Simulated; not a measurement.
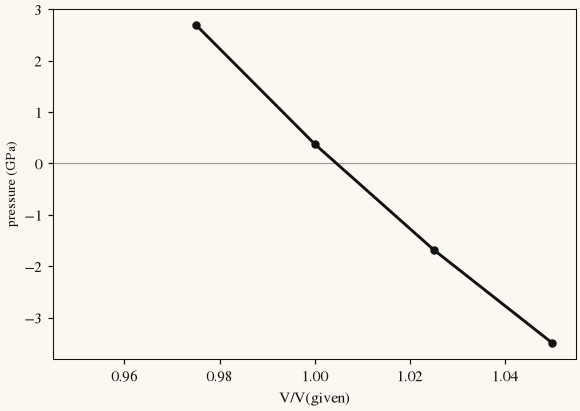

Plotted: pressure against V/V(given) for YP, space group Fm-3m (No. 225).

Cell as given: a = 4.004 Å, b = 4.004 Å, c = 4.004 Å, α = 60.00°, β = 60.00°, γ = 60.00°; 2 atoms.

Method: periodic Kohn-Sham DFT of a crystal at fixed atoms, scaled to the stated factor times the given cell; pressure positive in compression. Level: PBE.

- method: frozen-core PAW
- relativity: scalar
- k mesh: 11×11×11
- occupations: Fermi–Dirac
- smearing width: 0.05 eV
- wave cutoff: 420 eV
- PAW set: soft_2

V(given) is 22.69 Å³/atom.

The point at V/V(given) 0.950 is left out of the plot. What does the calculation give there?

```tsv
V/V(given)	pressure (GPa)
0.950	5.315
```

Time and hardware: 5 timed runs behind this (inputs of 2 atoms) took 12 to 51 s of wall time each (median 13 s), on one thread (processor not recorded). The program was a development build.
